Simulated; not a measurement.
**What a change does: single-point calculation on AlN**

System: AlN (2 atoms in the cell).
Method of run A: DFT PBE, scalar-relativistic, plane waves, PAW, no spin polarisation.

The structure derives from a Materials Project entry. Text and figures count atoms from 1; the logs count them from 0 in places.

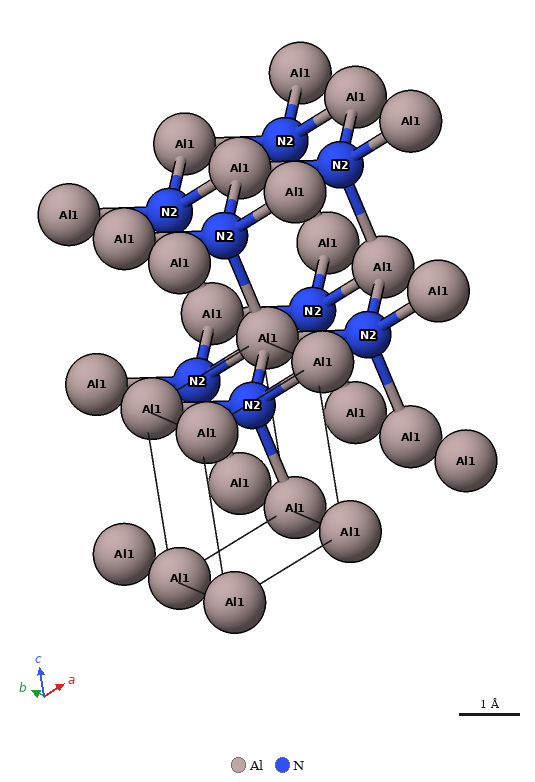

**Figure 1.** The structure as given in the input (ball-and-stick view of the cell of the calculation, set on other vectors, repeated 2 × 2 × 2, seen slightly off an axis; atoms are numbered from 1 in the order of the input). An atom can appear more than once, as a periodic image.

**Input, run A**
```yaml
crystal:
  lattice:
    - [0.0, 2.2015871043, 2.2015871043]
    - [2.2015871043, 0.0, 2.2015871043]
    - [2.2015871043, 2.2015871043, 0.0]
  atoms:
    - { symbol: Al, position: [0.0227108888, -0.0681326665, -0.0227108888] }
    - { symbol: "N", position: [0.75, 0.75, 0.75] }
basis:
  ecutwfc: 420
kpoints:
  mp_grid: { grid: [10, 10, 10] }
hamiltonian:
  xc: pbe
scf:
  occupations: { method: gaussian, width: 0.05 }
output:
  forces: true
  stress: true
  eigenvalues: true
```

Command:
```bash
dft run input.yaml --threads 2 --pin off --max-ram 5120MiB --backend cpu --events-out ev --progress --plain --runs-dir out
```

Hardware: 2 threads of Intel Xeon (Sapphire Rapids), 32 GiB of memory available, shared host.

**Output, shortened to warnings, some set-up lines, iterations and results (run A)**
```
Basis set: ecut = 420 eV, 411 PW (Γ), exchange–correlation on 48×48×48 points (8 copies of the dense FFT grid, shifted against one another)
Symmetry: 1 space group operations
k-points: 504 of 1000 (time reversal used)
Initial density: superposition of atomic densities (neutral atoms: chi_scale 0, normalization atom), corrected by the library's trained network
[...]
SCF iter   1: F=—  HF=-923.863076 eV  |F-HF|=—  |Δ(HF+E_count)|=         —  Δρ=1.06e-3  dr2=1.05e-4  ethr=1.77e-3  ⟨swp⟩=4.8  Hψ=29758  notcnv=0
SCF iter   2: F=—  HF=-923.863269 eV  |F-HF|=—  |Δ(HF+E_count)|=   1.94e-4  Δρ=4.72e-4  dr2=2.14e-5  ethr=1.32e-6  ⟨swp⟩=2.3  Hψ=9575  notcnv=0
SCF iter   3: F=—  HF=-923.863305 eV  |F-HF|=—  |Δ(HF+E_count)|=   3.62e-5  Δρ=2.43e-4  dr2=9.23e-6  ethr=2.68e-7  ⟨swp⟩=2.0  Hψ=5679  notcnv=0
SCF iter   4: F=—  HF=-923.863306 eV  |F-HF|=—  |Δ(HF+E_count)|=   9.03e-7  Δρ=3.73e-5  dr2=1.21e-7  ethr=1.15e-7  ⟨swp⟩=2.6  Hψ=5836  notcnv=0
SCF iter   5: F=-923.863307 eV  HF=-923.863307 eV  |F-HF|=1.58e-8  |Δ(HF+E_count)|=   2.60e-7  Δρ=7.91e-6  dr2=4.64e-9  ethr=1.51e-9  ⟨swp⟩=2.1  Hψ=5789  notcnv=0
SCF iter   6: F=-923.863307 eV  HF=-923.863307 eV  |F-HF|=5.09e-10  |Δ(HF+E_count)|=   1.64e-8  Δρ=1.63e-6  dr2=2.01e-10  ethr=5.80e-11  ⟨swp⟩=1.6  Hψ=12179  notcnv=0
SCF 1 converged in 6 iterations: F = -923.863307 eV  dr2 = 2.01e-10
SCF converged after 6 iterations
Free energy (F): -923.863307 eV
Harris-Foulkes:  -923.863307 eV  (|F-HF|=5.09e-10)
Internal energy: -923.863307 eV  (E = F + TS)
E sigma→0 (E₀):  -923.863307 eV
Fermi energy:    8.609023 eV
--- Per-component energies (eV) ---
  E_band       = 13.639034
  E_kinetic    = 159.037575
  E_local      = -227.049521  (includes V_loc(G=0)·N_el)
  E_nonlocal   = 55.714716
  E_hartree    = 78.468421
  E_xc         = -101.637982
  E_vxc        = -107.682819  (∫ρ·V_xc dr)
  E_paw        = -595.216461  (= ΣΔE_a)
  E_vpaw       = -23.317842  (= ΣTr[D̂ρ^β])
  E_aug_tail   = 0.000095  (compensation charges beyond the density's cutoff)
  E_ewald      = -293.180149
  E_smearing   = -0.000000  (= −TS)
  E_closure    = 0.000000  (closes the sum)
  Σ components = -923.863307   (vs F -923.863307, Δ=0.00e0)
--- Forces (eV/Å), atoms counted from 1 ---
  atom   1  Al     2.74339053     1.17728482     1.59356270
  atom   2  N     -2.74339201    -1.17728949    -1.59356642
  max |Σ_I F_I| component: 4.67e-6 eV/Å
--- Stress (GPa, compression-positive) ---
        1.573847       7.239836       5.231940
        7.239352       8.989511      13.358438
        5.231685      13.358488       6.802218
  P = ⅓ Tr σ = 5.7885 GPa (57.885 kbar)
```

Run B used a changed input.

**The two runs side by side**

| quantity | run A | run B |
| --- | --- | --- |
| outcome | converged | converged |
| free energy per atom (eV) | −461.9317 | −462.0716 |
| gap on the mesh (eV) | 2.75 | 3.05 |
| pressure (GPa) | 5.79 | 1.14 |
| largest force (eV/Å) | 3.384 | 1.352 |
| SCF iterations | 6 | 6 |
| irreducible k-points | 504 | 171 |
| plane waves at Γ | 411 | 411 |
| wall time (shared host) | 3 s | 1.1 s |

Which change of the input explains these differences?

The change (lines with − go, lines with + come):
```diff
-    - { symbol: Al, position: [0.0227108888, -0.0681326665, -0.0227108888] }
+    - { symbol: Al, position: [0.0227108888, -0.0227108888, -0.0227108888] }
```

With the same functional and potentials, run B lies 139.9 meV per atom lower. The gap on the mesh goes from 2.75 to 3.05 eV. The pressure goes from 5.79 to 1.14 GPa. The largest force goes from 3.384 to 1.352 eV/Å. The number of SCF iterations is the same. The irreducible k-points go from 504 to 171.

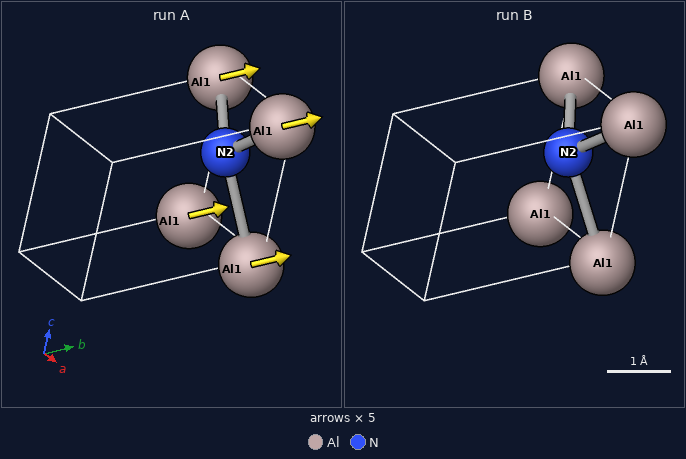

**Figure 2.** The two input geometries at one scale (ball-and-stick view of the cell of the calculation, seen slightly off an axis). The yellow arrows on the first give the shifts of the atoms relative to the cell, magnified 5 times. The largest move is that of Al1, 0.14 Å. N stays in place. The cell stays as it was. Among the contacts that change: Al1–N2 2.085 → 1.966 Å.

**Output, shortened to warnings, some set-up lines, iterations and results (run B)**
```
Basis set: ecut = 420 eV, 411 PW (Γ), exchange–correlation on 48×48×48 points (8 copies of the dense FFT grid, shifted against one another)
Symmetry: 4 space group operations
k-points: 171 of 1000 (time reversal used)
Initial density: superposition of atomic densities (neutral atoms: chi_scale 0, normalization atom), corrected by the library's trained network
[...]
SCF iter   1: F=—  HF=-924.143029 eV  |F-HF|=—  |Δ(HF+E_count)|=         —  Δρ=7.78e-4  dr2=4.73e-5  ethr=1.77e-3  ⟨swp⟩=4.8  Hψ=10046  notcnv=0
SCF iter   2: F=—  HF=-924.143101 eV  |F-HF|=—  |Δ(HF+E_count)|=   7.14e-5  Δρ=3.62e-4  dr2=1.04e-5  ethr=5.91e-7  ⟨swp⟩=2.5  Hψ=3381  notcnv=0
SCF iter   3: F=—  HF=-924.143141 eV  |F-HF|=—  |Δ(HF+E_count)|=   4.03e-5  Δρ=1.86e-4  dr2=5.17e-6  ethr=1.29e-7  ⟨swp⟩=2.0  Hψ=2041  notcnv=0
SCF iter   4: F=-924.143142 eV  HF=-924.143142 eV  |F-HF|=1.62e-7  |Δ(HF+E_count)|=   8.13e-7  Δρ=2.62e-5  dr2=5.11e-8  ethr=6.46e-8  ⟨swp⟩=2.6  Hψ=1984  notcnv=0
SCF iter   5: F=-924.143142 eV  HF=-924.143142 eV  |F-HF|=3.66e-9  |Δ(HF+E_count)|=   1.70e-7  Δρ=4.18e-6  dr2=1.39e-9  ethr=6.39e-10  ⟨swp⟩=2.1  Hψ=1943  notcnv=0
SCF iter   6: F=-924.143142 eV  HF=-924.143142 eV  |F-HF|=2.26e-10  |Δ(HF+E_count)|=   3.79e-9  Δρ=1.01e-6  dr2=6.73e-11  ethr=1.74e-11  ⟨swp⟩=1.5  Hψ=4162  notcnv=0
SCF 1 converged in 6 iterations: F = -924.143142 eV  dr2 = 6.73e-11
SCF converged after 6 iterations
Free energy (F): -924.143142 eV
Harris-Foulkes:  -924.143142 eV  (|F-HF|=2.26e-10)
Internal energy: -924.143142 eV  (E = F + TS)
E sigma→0 (E₀):  -924.143142 eV
Fermi energy:    8.496056 eV
--- Per-component energies (eV) ---
  E_band       = 13.717459
  E_kinetic    = 158.566093
  E_local      = -225.409937  (includes V_loc(G=0)·N_el)
  E_nonlocal   = 55.384299
  E_hartree    = 77.971655
  E_xc         = -101.562460
  E_vxc        = -107.600295  (∫ρ·V_xc dr)
  E_paw        = -595.070250  (= ΣΔE_a)
  E_vpaw       = -23.166087  (= ΣTr[D̂ρ^β])
  E_aug_tail   = 0.000096  (compensation charges beyond the density's cutoff)
  E_ewald      = -294.022638
  E_smearing   = -0.000000  (= −TS)
  E_closure    = 0.000000  (closes the sum)
  Σ components = -924.143142   (vs F -924.143142, Δ=0.00e0)
--- Forces (eV/Å), atoms counted from 1 ---
  atom   1  Al     1.35232737     0.00000000    -0.00000000
  atom   2  N     -1.35232658    -0.00000000     0.00000000
  max |Σ_I F_I| component: 7.90e-7 eV/Å
--- Stress (GPa, compression-positive) ---
       -0.016608       0.000000      -0.000000
        0.000000       1.721681       6.084406
       -0.000000       6.084406       1.721681
  P = ⅓ Tr σ = 1.1423 GPa (11.423 kbar)
```
